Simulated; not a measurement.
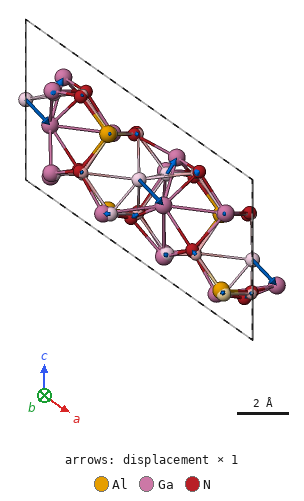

This is a relaxation of a defect cell of composition Al₂Ga₇N₈. The starting structure is drawn faded, the final one solid; blue arrows show the displacements, at their true length.

A ball-and-stick model of the conventional cell (2 times the calculation's cell) (origin shifted), seen along the b axis. Lengths and directions refer to the drawn axes.

Case: Ga interstitial, charge +0, atoms relaxed.

The calculation used DFT PBE, scalar-relativistic, plane waves, PAW. Set-up: plane-wave cutoff 420 eV; k-point mesh 2 × 2 × 2; occupations gaussian; smearing width 0.02 eV; collinear spin; atoms relaxed in a fixed cell; force threshold 0.02 eV/Å; at most 60 steps.

> Which element moves most?

Gallium: up to 1.45 Å, against 0.34 Å for nitrogen.

> What happened in the run?

Over 26 accepted moves (29 points after the start) the energy falls by 6.626 eV per cell of the calculation. Largest force component: 12 eV/Å at the start, 0.01 eV/Å at the end. The line search rejected the trial steps at points 11, 17, 24 of the run, counted from 0. The largest move is that of a Ga atom, 1.45 Å along [2 1 −1]. Largest moves by element: Ga 1.45 Å, N 0.34 Å, Al 0.21 Å. The cell doesn't change. Some distances before and after: Ga–N 3.752 → 2.142 Å, Al–Ga 2.159 → 3.619 Å, Ga–N 2.265 → 3.615 Å, Ga–N 2.407 → 3.659 Å. New near contacts form: Ga–Ga (3.53 → 2.45 Å), Ga–N (3.75 → 2.14 Å). Among the angles between lasting bonds that change: N–Ga–Ga 172.0° → 100.4°, N–Ga–N 95.7° → 149.4°, N–Ga–Ga 173.9° → 125.0°. The program noted that the starting moments weren't kept. The run may lie on a higher electronic state than the lowest, so the end point isn't shown to be the ground-state structure. The run took 3.7 min on 4 threads of Arm Neoverse V1, on a shared host, peak memory 1.2 GiB.

Limits of the set-up: the k-point mesh may be coarse for a cell with partly filled bands; the periodic images lie only 6.4 Å apart, so the values are limited by the cell's size.
